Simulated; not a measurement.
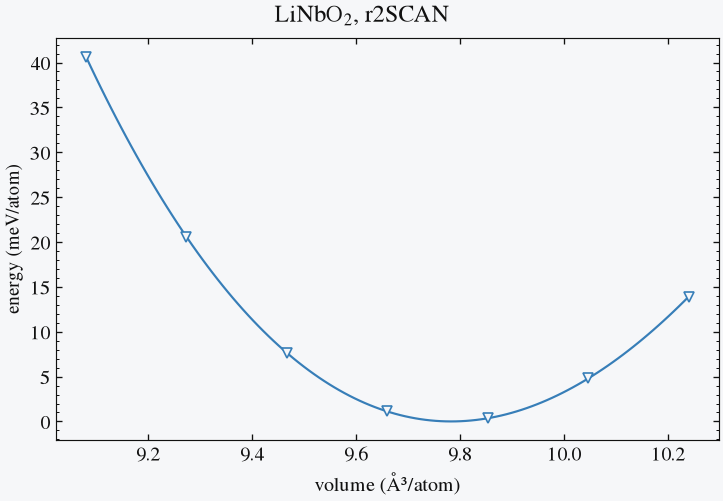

The picture above shows the energy against volume for LiNbO₂, space group P6_3/mmc (No. 194).

Structure:
```
Nb O Li
1.0
     2.92100    0.00000    0.00000
    -1.46050    2.52966    0.00000
     0.00000    0.00000   10.45900
Nb O Li
2 4 2
Cartesian
  1.4605 0.8432 2.6147
  0.0000 1.6864 7.8442
  1.4605 0.8432 9.1150
  0.0000 1.6864 3.8855
  1.4605 0.8432 6.5735
  0.0000 1.6864 1.3440
  0.0000 0.0000 5.2295
  0.0000 0.0000 0.0000
```

How it was computed, with an electronic-structure code: plane-wave DFT, no spin polarisation; energies at scaled volumes of the given cell, shape and fractions fixed, counted from the fit's minimum, third-order Birch-Murnaghan fit. Level: r2SCAN.

k mesh 10×10×3; occupations Fermi–Dirac; smearing width 0.05 eV; potentials built-in PAW; wave cutoff 500 eV; density cutoff 2000 eV.

What equilibrium volume and bulk modulus follow from the curve?

Answer. A third-order Birch–Murnaghan fit gives V0 = 9.78 Å³/atom, B0 = 226 GPa and B′ = 4.3.

Note: the atomic fractions, and in a volume scan the shape, are frozen while scaling, which makes layered, chain and framework solids too stiff.

The computed values:

```json
{"volume (Å³/atom)": "9.08", "energy (meV/atom)": "40.66"}
{"volume (Å³/atom)": "9.27", "energy (meV/atom)": "20.58"}
{"volume (Å³/atom)": "9.47", "energy (meV/atom)": "7.64"}
{"volume (Å³/atom)": "9.66", "energy (meV/atom)": "1.11"}
{"volume (Å³/atom)": "9.85", "energy (meV/atom)": "0.35"}
{"volume (Å³/atom)": "10.05", "energy (meV/atom)": "4.80"}
{"volume (Å³/atom)": "10.24", "energy (meV/atom)": "13.92"}
```

Timing: the r2SCAN equation of state behind this (8 atoms in its input) needed 22 s (wall time) on 4 threads of Intel Xeon Platinum 8259CL (Skylake/Cascade Lake). The host was shared with other jobs. The program was a development build.
